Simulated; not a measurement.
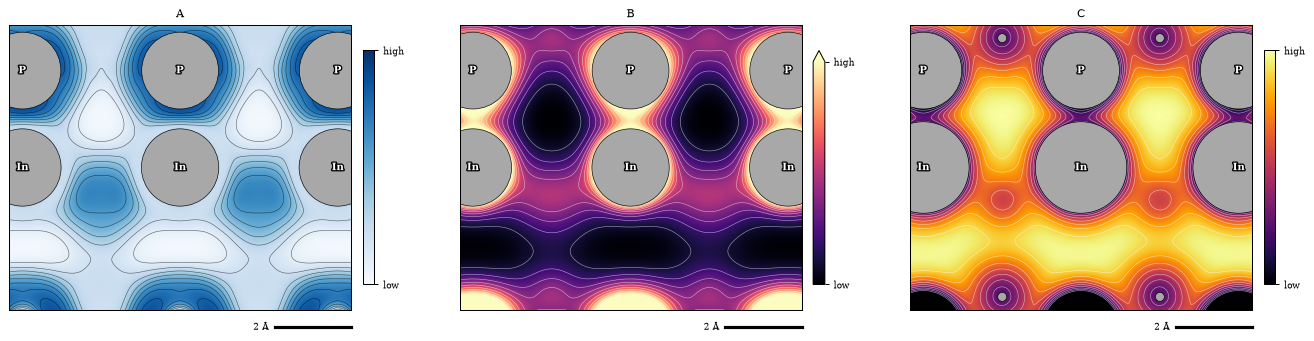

InP: 3 fields on the (010) plane of the conventional cell, with unlabelled colour scales. Grey discs cover the atomic cores.

Space group P6₃mc; a structure from a database of computed crystals, not necessarily the ambient phase.

Theory: Kohn-Sham DFT of a periodic cell, LDA, built-in PAW.

Input

```
crystal:
  lattice:
    - [4.1401359134, 0.0, 0.0]
    - [-2.0700679567, 3.5854628761, 0.0]
    - [0.0, 0.0, 6.7940827132]
  atoms:
    - { symbol: In, position: [0.3333333333, 0.6666666667, 0.00019625] }
    - { symbol: In, position: [0.6666666667, 0.3333333333, 0.50019625] }
    - { symbol: P, position: [0.3333333333, 0.6666666667, 0.37480475] }
    - { symbol: P, position: [0.6666666667, 0.3333333333, 0.87480475] }
hamiltonian:
  xc: lda
  pseudopotentials: { kind: paw }
kpoints:
  mp_grid: { grid: [7, 7, 4] }
scf:
  occupations: { method: fermi_dirac, width: 0.05 }
output:
  forces: true
  stress: true
  eigenvalues: true
  write_density: true
  write_potential: true
  elf: true
  volumetric_format: npy
```

Command:

```sh
dft run input.yaml --threads 2 --pin off --max-ram 5632MiB --backend cpu --events-out ev --progress --plain --runs-dir out
```

Below, planes, directions and counts refer to the conventional cell (a = 4.14 Å, b = 4.14 Å, c = 6.79 Å, α = 90.00°, β = 90.00°, γ = 120.00°).

The panels show electron localisation function, electrostatic potential energy of an electron and valence pseudo-density in some order. Assign them.

Panel A: electron localisation function. Panel B: valence pseudo-density. Panel C: electrostatic potential energy of an electron (low next to the atoms, rising into the space between them). From the grid: In–P (2.55 Å): the density is about 0.45 e/Å³ at the midpoint; the ELF peaks at about 0.90 in the valence shell of P, 0.8 Å from its nucleus, and is about 0.55 at the midpoint.
